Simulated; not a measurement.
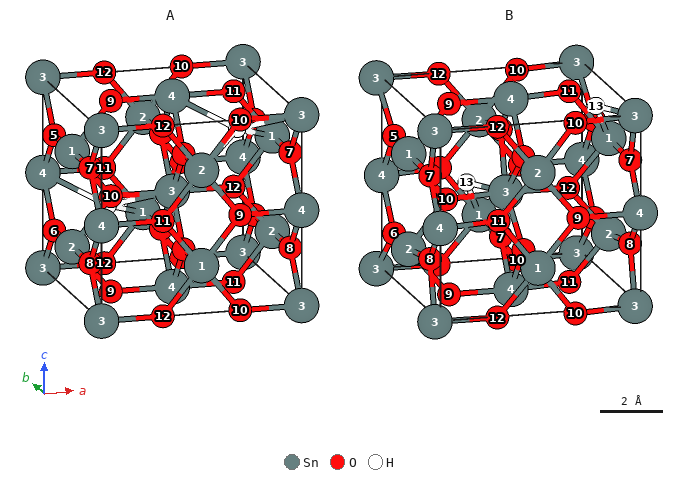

Two geometries of a defect cell of composition Sn4HO8 (cell charge −1), drawn at one scale. One is the start of a relaxation, the other its converged end. The picture is a ball-and-stick view of the larger cell on standard axes (2 times the calculation's cell), seen slightly off an axis.

Level of theory: DFT PBE, scalar-relativistic, plane waves, PAW. Set-up: plane-wave cutoff 420 eV; k-point mesh 3 × 3 × 3; occupations gaussian; smearing width 0.02 eV; no spin polarisation; atoms relaxed in a fixed cell; force threshold 0.02 eV/Å; at most 60 steps.

> Which geometry has the lower energy?

Structure B is the relaxed one. Case: H interstitial, charge -1, atoms relaxed. The atom that moves furthest is H13 (0.99 Å along [1 0 1]). By element the largest moves are H 0.99 Å, O 0.26 Å, Sn 0.23 Å. The lattice vectors keep their values. Near-neighbour distances that change, for instance: Sn2–H13 2.561 → 3.431 Å, Sn3–H13 2.539 → 1.749 Å, Sn4–H13 2.544 → 2.917 Å, Sn3–O5 2.089 → 2.192 Å. Among the angles between lasting bonds that change: O8–Sn2–O11 90.0° → 104.9°, O5–Sn3–O8 180.0° → 165.3°, O7–Sn3–O8 101.6° → 116.0°. After 15 accepted moves (16 points after the start) the energy has fallen by 1.004 eV per cell of the calculation. The largest force component goes from 0.45 to 0.01 eV/Å. 1 step only repeated the SCF at the same geometry.

Limits of the set-up: the periodic images lie only 5.8 Å apart, so the values are limited by the cell's size; the cell is charged, on a uniform background, and energies carry no finite-size correction.

Time and hardware: the PBE relaxation behind this (13 atoms in its input) took 1.8 min of wall time on 4 threads of Arm Neoverse V1, with a peak memory of 0.59 GiB. Command: `dft run input.yaml --threads 4 --pin off --max-ram 10240MiB --backend cpu --events-out ev --progress --plain --runs-dir out`. The host was shared, and the program was a development build.
